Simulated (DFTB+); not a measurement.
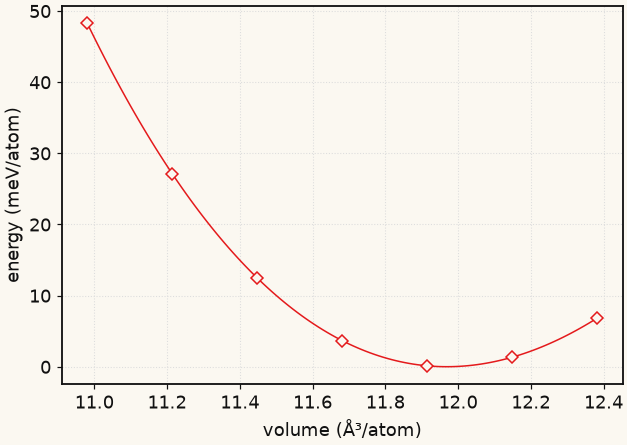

The picture above shows the energy against volume for BP, space group F-43m (No. 216).

Structure:
```
P B
1.0
     0.00000    2.26900    2.26900
     2.26900    0.00000    2.26900
     2.26900    2.26900    0.00000
P B
1 1
Direct
  0.75000 0.75000 0.75000
  0.00000 0.00000 0.00000
```

Calculation (DFTB+ 25.1): tight-binding or semiempirical theory, no spin polarisation; energies at scaled volumes of the given cell, shape and fractions fixed, counted from the fit's minimum, third-order Birch-Murnaghan fit. Level: GFN1-xTB.

k mesh 4×4×4; occupations Fermi–Dirac; smearing width 0.05 eV; potentials the method's own minimal valence basis; program settings supercell 2,2,2, atoms in supercell 16.

This calculation gives: equilibrium volume 11.97 Å³/atom and bulk modulus 163 GPa.

Now B is replaced by Al on all its sites, which gives AlP in the same structure. The second calculation uses k mesh 3×3×3. Predict the effect.

The equilibrium volume rises from 11.97 to 21.32 Å³/atom (+78 %) and the bulk modulus falls from 163 to 70 GPa (−57 %).

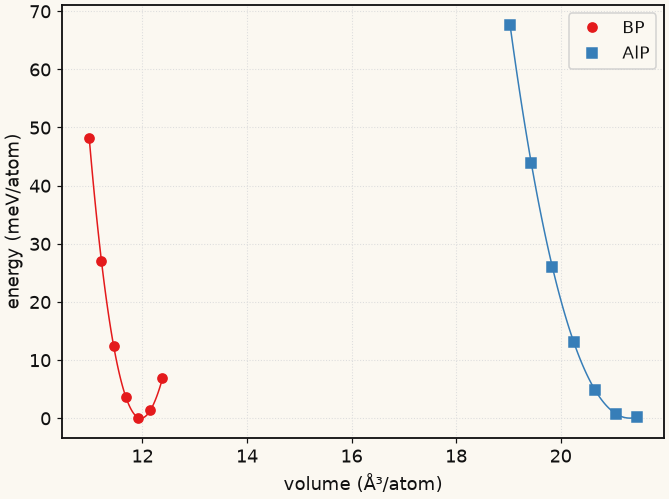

The two results together.

For both, limits of the calculation: older periodic electrostatics.

V0 and the bulk modulus come from third-order Birch–Murnaghan fits.

Run times: 16 timed runs behind this needed 4.5 to 61 s of wall time each (median 7.5 s), on one thread of AMD EPYC 7R43 (Zen 3). Launch command: `dftb+ > dftb.out`. The hosts were shared, so the times are rough.
